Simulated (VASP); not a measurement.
**A series of single points on YRh3B**

System: YRh3B (Pm-3m, 5 atoms in the cell).
Method: Kohn-Sham DFT of a periodic cell, PBE, VASP PAW PBE potentials, recommended, no spin polarisation (VASP 6.6.1).

The 7 runs differ only in the geometry, by an even scaling of the cell at fixed fractional positions. The structure derives from an entry of the Crystallography Open Database.

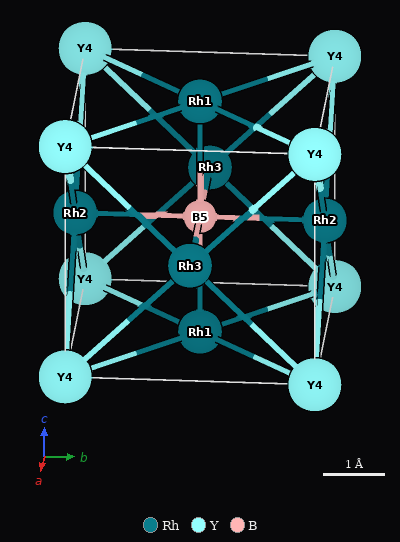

Figure 1. The structure of run 4 (ball-and-stick view of the cell of the calculation, seen at an oblique angle; atoms are numbered from 1 in the order of the input).

## INCAR of run 4
```
PREC     = Accurate       # precision mode
ENCUT    = 520            # plane-wave cutoff, eV
EDIFF    = 1E-7           # SCF threshold, eV
ISMEAR   = -1             # smearing method
SIGMA    = 0.05           # smearing width, eV
LREAL    = F              # projectors in reciprocal space
LASPH    = T              # aspherical terms in the spheres
NELM     = 80             # most SCF steps
ALGO     = Normal         # electronic algorithm
ISIF     = 2              # what is computed and relaxed
LWAVE    = F              # write WAVECAR
LCHARG   = T              # write CHGCAR
GGA      = PE             # functional
LELF     = T              # ELF
LVHAR    = T            
NBANDS   = 38             # bands
```

## KPOINTS of run 4
```
Automatic mesh
0
Gamma
  7 7 7
```

## POSCAR of run 4
```
YBRh3
1.0
    4.1641000000      0.0000000000      0.0000000000
    0.0000000000      4.1641000000      0.0000000000
    0.0000000000      0.0000000000      4.1641000000
Rh Y B
3 1 1
Direct
    0.5000000000      0.5000000000      0.0000000000
    0.5000000000      0.0000000000      0.5000000000
    0.0000000000      0.5000000000      0.5000000000
    0.0000000000      0.0000000000      0.0000000000
    0.5000000000      0.5000000000      0.5000000000
```

Command:
```bash
cat potpaw_PBE.64/Rh_pv/POTCAR potpaw_PBE.64/Y_sv/POTCAR potpaw_PBE.64/B/POTCAR > POTCAR
mpirun -np 1 vasp_std > vasp.out
```

Run 6 has the same physical settings and fractional positions; its lattice vectors (Å) are:
```
   4.218897    0.000000    0.000000
   0.000000    4.218897    0.000000
   0.000000    0.000000    4.218897
```

## Results, with one run withheld

```tsv
run	volume per atom (Å³)	free energy per atom, from the lowest run given (meV)	pressure (GPa)
1	13.574	70.51	19.57
2	13.863	40.01	14.19
3	14.152	18.70	9.36
4	14.441	5.65	5.04
5	14.730	0.00	1.16
6	15.019	?	?
7	15.307	7.89	−5.45
```

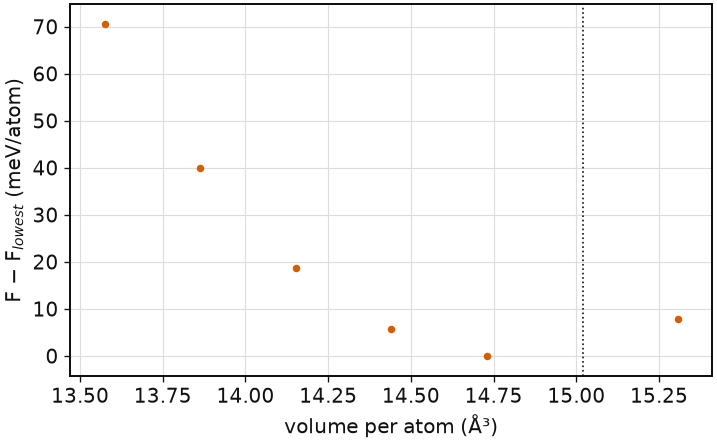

Figure 2. Free energy per atom of the runs given; the dotted line marks run 6.

Fit the runs given and predict run 6.

A cubic polynomial in V^(−2/3) (the Birch–Murnaghan form), fitted to the 6 runs given, misses them by under 0.01 meV per atom. With x = V^(−2/3) − 0.16953 Å⁻², it reads F = 9.9064 + 5359.8 x + 7.0276e+05 x² + 1.1353e+06 x³ (meV per atom). At run 6 it gives 0.98 meV per atom, and the run itself gives 0.96. The slope of the fit gives a pressure −dF/dV of −2.26 GPa there, and the run prints −2.32 GPa. The two needn't agree exactly: the fit is approximate, and the printed stress carries an error of its own. The fit has its minimum at 14.828 Å³ per atom, where V d²F/dV² gives 182 GPa: the bulk modulus at this level, since symmetry fixes the shape and the positions.

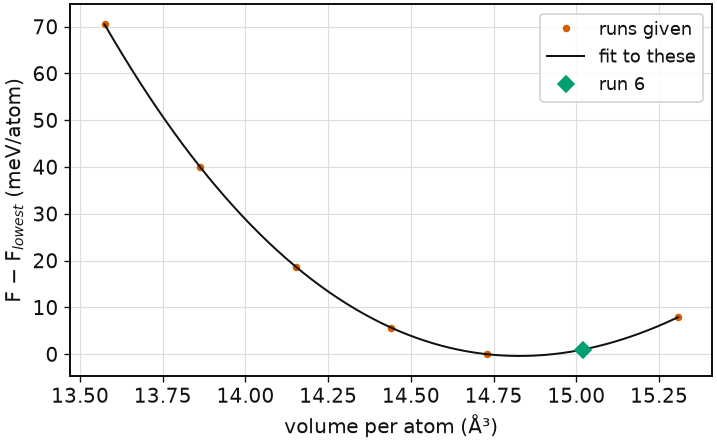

Figure 3. The fit and the withheld run.

## OSZICAR and lines of OUTCAR (run 6)
```
N       E                     dE             d eps       ncg     rms          rms(c)
DAV:   1     0.627665377054E+03    0.62767E+03   -0.35072E+04  1520   0.168E+03
DAV:   2    -0.176303838907E+02   -0.64530E+03   -0.62778E+03  1646   0.503E+02
DAV:   3    -0.407948481093E+02   -0.23164E+02   -0.22742E+02  1844   0.949E+01
DAV:   4    -0.416264381701E+02   -0.83159E+00   -0.82895E+00  2142   0.131E+01
DAV:   5    -0.416356523585E+02   -0.92142E-02   -0.92135E-02  1808   0.146E+00    0.406E+01
DAV:   6    -0.392007464178E+02    0.24349E+01   -0.12950E+01  1716   0.217E+01    0.176E+01
DAV:   7    -0.389668909399E+02    0.23386E+00   -0.32135E+00  1726   0.110E+01    0.171E+01
DAV:   8    -0.388178291472E+02    0.14906E+00   -0.86731E-01  1844   0.538E+00    0.420E+00
DAV:   9    -0.388201907364E+02   -0.23616E-02   -0.19172E-02  1790   0.717E-01    0.583E-01
DAV:  10    -0.388182535558E+02    0.19372E-02   -0.59895E-03  1618   0.395E-01    0.167E-01
DAV:  11    -0.388182985499E+02   -0.44994E-04   -0.11001E-03  1798   0.142E-01    0.992E-02
DAV:  12    -0.388182804091E+02    0.18141E-04   -0.10293E-04  1678   0.609E-02    0.278E-02
DAV:  13    -0.388182800118E+02    0.39734E-06   -0.52292E-06  1900   0.111E-02    0.102E-02
DAV:  14    -0.388182803637E+02   -0.35187E-06   -0.47222E-07  1526   0.385E-03    0.188E-03
DAV:  15    -0.388182801613E+02    0.20236E-06   -0.75911E-08  1184   0.165E-03    0.563E-04
DAV:  16    -0.388182801713E+02   -0.99590E-08   -0.49813E-09   958   0.432E-04
   1 F= -.38818280E+02 E0= -.38800067E+02  d E =-.364259E-01
[... from OUTCAR:]
  free energy    TOTEN  =       -38.81828017 eV
  energy without entropy =      -38.78185424  energy(sigma->0) =      -38.80006721
 E-fermi :   8.0335     XC(G=0): -12.4874     alpha+bet :-15.8619
  free  energy   TOTEN  =       -38.8182801713 eV
  energy  without entropy=      -38.7818542415  energy(sigma->0) =      -38.80006721
```

Wall time of the runs with 5 atoms in the input: PBE single point, 41 s; PBE equation of state (6 runs), 36 to 55 s each. They ran on one MPI rank of Intel Xeon Platinum 8559C (Emerald Rapids). This isn't a like-for-like benchmark. The hosts were shared with other jobs, which can slow a run.
